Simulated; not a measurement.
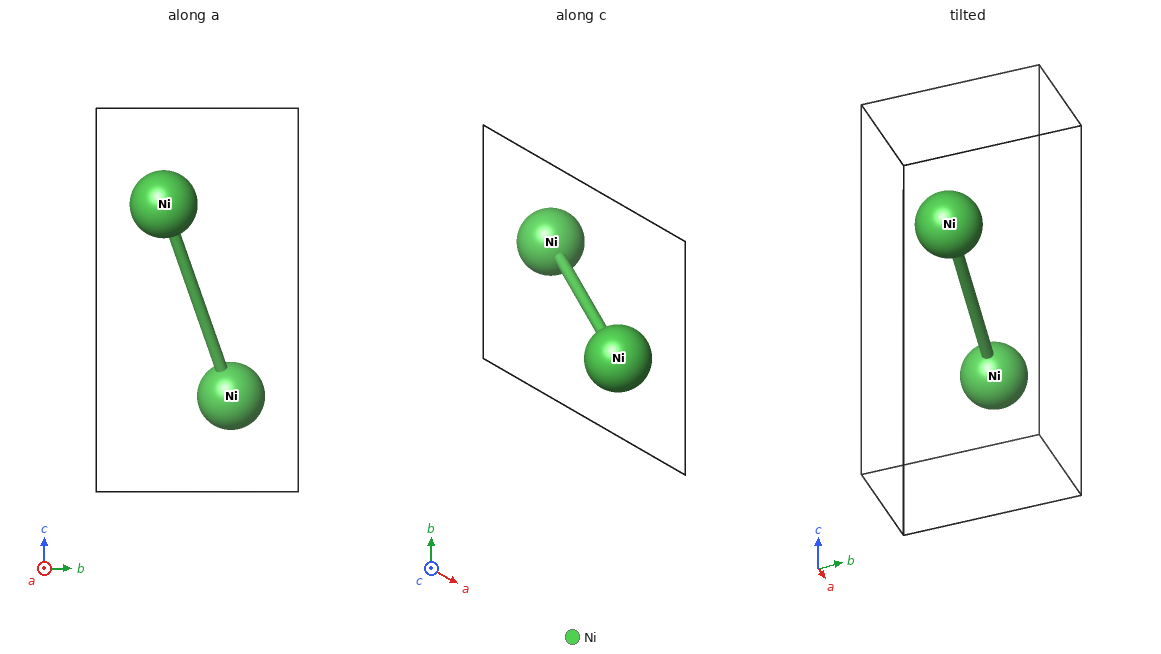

Ball-and-stick model, viewed along the a axis, along the c axis and slightly off an axis. The outline marks the conventional unit cell.

Edges and angles: a = 2.46 Å, b = 2.46 Å, c = 4.04 Å, α = 90.00°, β = 90.00°, γ = 120.00°.

Sticks mark Ni–Ni up to 2.75 Å (cut-off distances).

> Count the atoms in the cell.

2 (nickel), counting shared atoms by their share.

> Determine the space group.

P6_3/mmc (No. 194), with Ni on 2c.

> Identify the structure type.

Hexagonal close-packed (Mg type).

> What kind of network do the bonds form?

The bonds build a three-dimensional framework.

Source of the structure: a structure listed in the Materials Project. Atoms and cell were optimised with the program, DFT PBE+D3(BJ), scalar-relativistic, plane waves, PAW.

Cost: the PBE+D3(BJ) cell relaxation behind this (2 atoms in its input) took 1.7 min on 2 threads (processor not recorded). The program was a development build.
